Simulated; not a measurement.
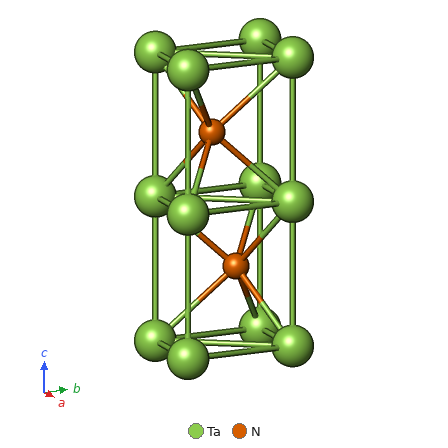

System: a slab cut from TaN (slab content Ta₉N₈), space group P6_3/mmc (No. 194). The picture shows the bulk cell.

Structure:
```xyz
4
Lattice="2.8895 0.0000 0.0000 -1.4447 2.5024 0.0000 0.0000 0.0000 5.8608" Properties=species:S:1:pos:R:3 pbc="T T T"
Ta    0.0000    0.0000    0.0000
Ta    0.0000    0.0000    2.9304
N     0.0000    1.6683    1.4652
N     1.4448    0.8341    4.3956
```

How it was computed, with an electronic-structure code: spacing and rumpling of the atomic planes of a slab cut from the relaxed bulk cell along the Miller plane (conventional indices), bottom to top, after all atoms relax, plane waves with PAW datasets, Γ-centred k mesh. Level: PBEsol, no spin polarisation.

space group in which the indices count 194; Miller index h 1; Miller index k 0; Miller index l 1; top plane Ta; bottom plane Ta; planes 9; surface cell (1, 1); slab thickness as cut 9.21 Å; vacuum 15 Å; surface area 18.41 Å²; surface a 2.889 Å; surface b 6.534 Å; surface angle 102.8 °; slab atoms 17; wave cutoff 420 eV; k mesh 12×6×1; occupations Gaussian; smearing width 0.1 eV; boundary dipole corrected.

What does the calculation give for the spacing change of each pair of planes? The cases: 1–2; 2–3; 3–4; 4–5; 5–6; 6–7; 7–8; 8–9.

The least value, −0.156 Å, is that of 1–2 and 8–9, and the largest, 0.045 Å, that of 2–3 and 7–8.

```csv
pair of planes,spacing change (Å),spacing to next (Å),content of the two planes
1–2,-0.156,0.994,Ta and TaN2
2–3,0.045,1.195,TaN2 and Ta
3–4,-0.021,1.130,Ta and TaN2
4–5,0.010,1.161,TaN2 and Ta
5–6,0.010,1.161,Ta and TaN2
6–7,-0.021,1.130,TaN2 and Ta
7–8,0.045,1.195,Ta and TaN2
8–9,-0.156,0.994,TaN2 and Ta
```

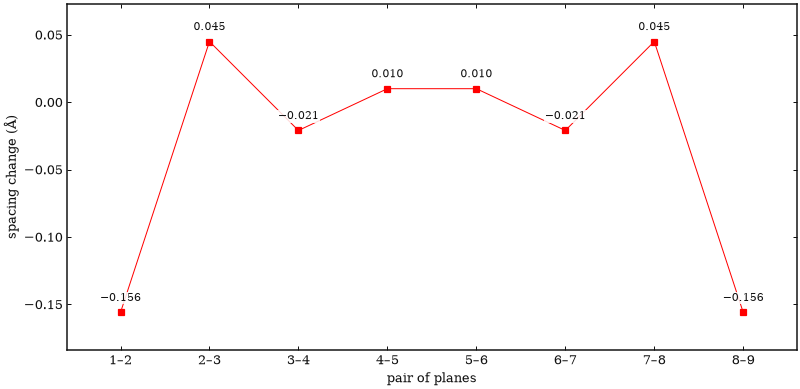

Note: k mesh lowers the symmetry; no spin polarisation, a magnetic state may lie lower; xc potential rough in thin density.

Wall-clock times: PBEsol cell relaxation (4 atoms), 11 s on 2 threads of Intel Xeon 6975P-C (Granite Rapids); PBEsol single point (2 runs, 4 to 17 atoms), 12 s to 1.9 min each on 2 threads of Intel Xeon Platinum 8259CL (Skylake/Cascade Lake); PBEsol relaxation (17 atoms), 12 min on 2 threads of Intel Xeon Platinum 8259CL (Skylake/Cascade Lake). Launch command: `dft run input.yaml --threads 2 --pin off --max-ram 5120MiB --backend cpu --events-out ev --progress --plain --runs-dir out`. The times give a sense of scale, and aren't a controlled comparison. The hosts were shared with other jobs. The program was a development build.
